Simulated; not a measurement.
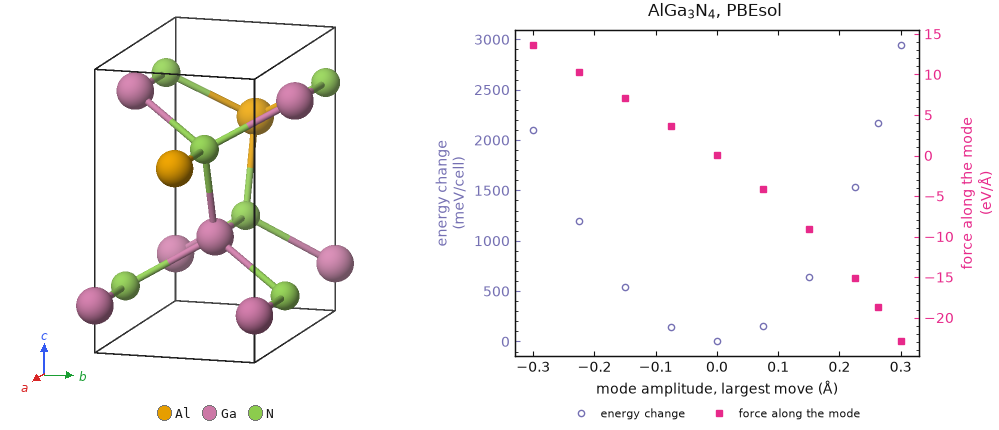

The picture above shows the energy change and force along the mode against mode amplitude for AlGa₃N₄, space group Pm (No. 6). The cell is drawn beside the plot.

Starting cell:
```
CELL_PARAMETERS angstrom
5.14235 0.00000 0.00012
0.00000 3.16498 0.00000
-0.00359 0.00000 5.47849
ATOMIC_POSITIONS crystal
Al 0.00060 0.50000 0.66736
Ga 0.49912 0.50000 0.33492
Ga 0.49903 0.00000 0.83156
Ga 0.99986 0.00000 0.16618
N 0.11967 0.50000 0.34010
N 0.11765 0.00000 0.82638
N 0.62044 0.00000 0.16622
N 0.63123 0.50000 0.66730
```

Displacement pattern for amplitude 1 (x, y, z for each atom, in the order of the cell):
| atom | x | y | z |
| --- | --- | --- | --- |
| Al1 | 0.24 | 0.00 | −0.12 |
| Ga2 | 0.03 | 0.00 | −0.01 |
| Ga3 | −0.02 | 0.00 | 0.00 |
| Ga4 | −0.04 | 0.00 | −0.01 |
| N5 | −0.22 | 0.00 | 0.98 |
| N6 | 0.04 | 0.00 | −0.68 |
| N7 | 0.20 | 0.00 | 0.40 |
| N8 | −0.31 | 0.00 | −0.37 |

Computed with an electronic-structure code: a normal mode of the cell frozen into a crystal at growing amplitude, by plane-wave density functional theory with PAW datasets, free energies less that of the undisturbed cell; scalar-relativistic. Level: PBEsol, no spin polarisation.

- wave cutoff: 420 eV
- k mesh: 6×8×6
- occupations: Gaussian
- smearing width: 0.05 eV
- k shift: (0, 0, 0) (mesh steps)
- start: relaxed

**Does the undistorted structure sit at the bottom of the curve?**

Yes: the energy rises on both sides of the starting structure, which is therefore a minimum along this path.

**Read off the course of the force along the mode.**

It falls from 13.7 eV/Å at mode amplitude −0.3000 Å to −22.9 eV/Å at 0.3000 Å, and changes sign near 0.000 Å.

Timing: 10 of the runs behind this (PBEsol single point; inputs of 8 atoms) needed 12 to 49 s of wall time each (median 13 s), on 2 threads of AMD EPYC 7R43 (Zen 3) or Intel Xeon at 2.5 GHz (Skylake/Cascade Lake). Launch command: `dft run input.yaml --threads 2 --pin off --max-ram 5120MiB --backend cpu --events-out ev --progress --plain --runs-dir out`. The hosts were shared, and the program was a development build.
